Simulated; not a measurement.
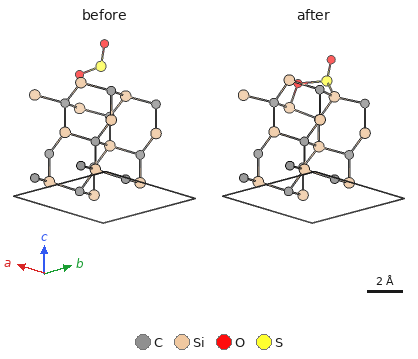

The structure of a slab of composition Si12C12SO2 (cut from the F-43m phase) before (left) and after (right) a constrained relaxation, at one scale.

A ball-and-stick model of the cell of the calculation, outlined in the plane, without the vacuum (origin shifted), seen from a free direction.

Case: 1 SO2 a cell, tilted, over a top Si site. The slab is the (1 1 1) face of SiC with SO2 on it. 12 atoms are held fixed.

Method: DFT PBE+D3(BJ), scalar-relativistic, plane waves, PAW.

The input:
```yaml
crystal:
  lattice:
    - [6.1499993378, 0.0, 0.0]
    - [-3.0749996689, 5.3260556598, 0.0]
    - [0.0, 0.0, 25.119035111]
  atoms:
    - { symbol: C, position: [0.5, 0.0, 0.3184835709] }
    - { symbol: C, position: [0.5, 0.5, 0.3184835709] }
    - { symbol: C, position: [0.0, 0.0, 0.3184835709] }
    - { symbol: C, position: [0.0, 0.5, 0.3184835709] }
    - { symbol: Si, position: [0.1666666667, 0.8333333333, 0.3434718587] }
    - { symbol: Si, position: [0.1666666667, 0.3333333333, 0.3434718587] }
    - { symbol: Si, position: [0.6666666667, 0.8333333333, 0.3434718587] }
    - { symbol: Si, position: [0.6666666667, 0.3333333333, 0.3434718587] }
    - { symbol: C, position: [0.6666666667, 0.8333333333, 0.4184367222] }
    - { symbol: C, position: [0.6666666667, 0.3333333333, 0.4184367222] }
    - { symbol: C, position: [0.1666666667, 0.8333333333, 0.4184367222] }
    - { symbol: C, position: [0.1666666667, 0.3333333333, 0.4184367222] }
    - { symbol: Si, position: [0.3333333333, 0.6666666667, 0.4416101966] }
    - { symbol: Si, position: [0.3333333333, 0.1666666667, 0.4416101966] }
    - { symbol: Si, position: [0.8333333333, 0.6666666667, 0.4416101966] }
    - { symbol: Si, position: [0.8333333333, 0.1666666667, 0.4416101966] }
    - { symbol: C, position: [0.8333333333, 0.6666666667, 0.5199324772] }
    - { symbol: C, position: [0.8333333333, 0.1666666667, 0.5199324772] }
    - { symbol: C, position: [0.3333333333, 0.6666666667, 0.5199324772] }
    - { symbol: C, position: [0.3333333333, 0.1666666667, 0.5199324772] }
    - { symbol: Si, position: [0.5, 0.5, 0.5405491968] }
    - { symbol: Si, position: [0.5, 0.0, 0.5405491968] }
    - { symbol: Si, position: [0.0, 0.5, 0.5405491968] }
    - { symbol: Si, position: [0.0, 0.0, 0.5405491968] }
    - { symbol: O, position: [0.0452674915, 0.3141169423, 0.6898343897] }
    - { symbol: S, position: [-0.0587023569, 0.174931215, 0.6459274484] }
    - { symbol: O, position: [0.0, 0.0, 0.6313170146] }
basis:
  ecutwfc: 420
kpoints:
  mp_grid: { grid: [3, 3, 1] }
hamiltonian:
  xc: pbe
  dispersion: d3bj
scf:
  occupations: { method: gaussian, width: 0.05 }
output:
  forces: true
  eigenvalues: true
  write_density: true
  write_potential: true
  elf: true
  volumetric_format: npy
relax:
  adjacent_minimum: "off"
  f_tol: 0.04
  max_steps: 100
  constraints: [{ sites: [0, 1, 2, 3, 4, 5, 6, 7, 8, 9, 10, 11] }]
efield:
  axis: 3
  dipole_correction: true
  ramp_width: 0.04
```

Launched with:
```bash
dft run input.yaml --threads 2 --pin off --max-ram 6144MiB --backend cpu --events-out ev --progress --plain --runs-dir out
```

**Summarise the run.**

The largest move is that of O25, 1.60 Å at 74° to the normal (−c side). By element the largest moves are O 1.60 Å, S 1.31 Å, Si 0.17 Å, C 0.17 Å. The cell stays as it was. Near-neighbour distances that change, for instance: Si22–S26 3.551 → 2.468 Å, Si23–S26 3.227 → 2.467 Å, Si24–O27 2.280 → 1.715 Å, S26–O27 1.346 → 1.706 Å. New near contacts form: Si22–S26 (3.55 → 2.47 Å), Si23–S26 (3.23 → 2.47 Å), Si24–O27 (2.28 → 1.71 Å). Among the angles between lasting bonds that change: O25–S26–O27 120.0° → 106.7°, Si16–C18–Si24 106.3° → 113.4°, Si22–C18–Si24 112.5° → 107.2°. Over 22 accepted moves (23 points after the start) the energy falls by 3.773 eV per cell of the calculation. Largest force component left free by the constraints: 11 eV/Å at the start, 0.023 eV/Å at the end. 1 step only repeated the SCF at the same geometry. The forces were under the threshold at step 10 (counted from 0), but the run went on from there.

Limits of the set-up: the periodic images lie only 6.1 Å apart, so the values are limited by the cell's size.

The PBE+D3(BJ) relaxation behind this (27 atoms in its input) took 13 min of wall time on 2 threads of Arm Neoverse V1, with a peak memory of 1.3 GiB. The host was shared with other jobs. The program was a development build.
